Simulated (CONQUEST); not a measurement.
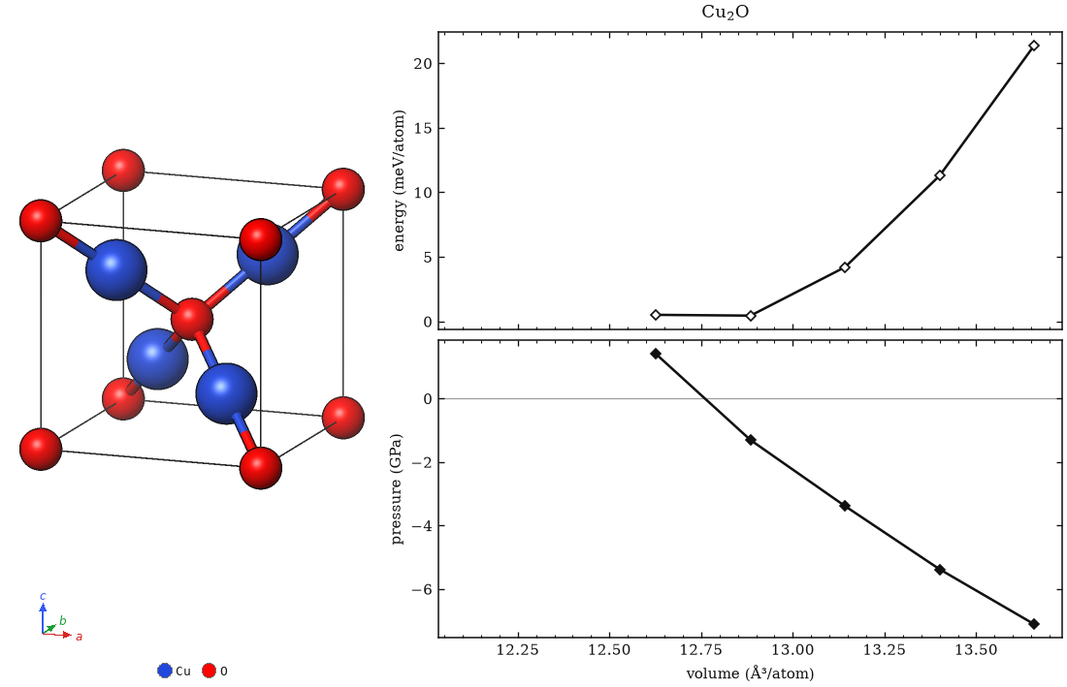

Plotted: energy and pressure against volume for Cu₂O, space group Pn-3m (No. 224). The conventional cell is drawn beside the plot.

Cell as given: a = 4.260 Å, b = 4.260 Å, c = 4.260 Å, α = 90.00°, β = 90.00°, γ = 90.00°; 6 atoms.

How it was computed, with CONQUEST 1.3: DFT in numerical atomic orbitals with pseudopotentials, no spin polarisation; energies at scaled volumes of the given cell, shape and fractions fixed, counted from the fit's minimum, third-order Birch-Murnaghan fit. Level: PBEsol.

```json
{"setting": "k mesh", "value": "6×6×6"}
{"setting": "occupations", "value": "Fermi–Dirac"}
{"setting": "smearing width", "value": "0.05 eV"}
{"setting": "potentials", "value": "PseudoDojo NC PBEsol"}
{"setting": "program settings", "value": "basis DZP, grid points 48,48,48"}
```

The points at volume 12.11 Å³/atom and 12.37 Å³/atom are left out of the plot. What values does the calculation give there?

| volume (Å³/atom) | energy (meV/atom) | pressure (GPa) |
| --- | --- | --- |
| 12.11 | 14.31 | 7.32 |
| 12.37 | 5.06 | 4.23 |

Cost: the PBEsol equation of state behind this needed 14 min (wall time) on one thread of Intel Xeon 6975P-C (Granite Rapids). The host was shared with other jobs.
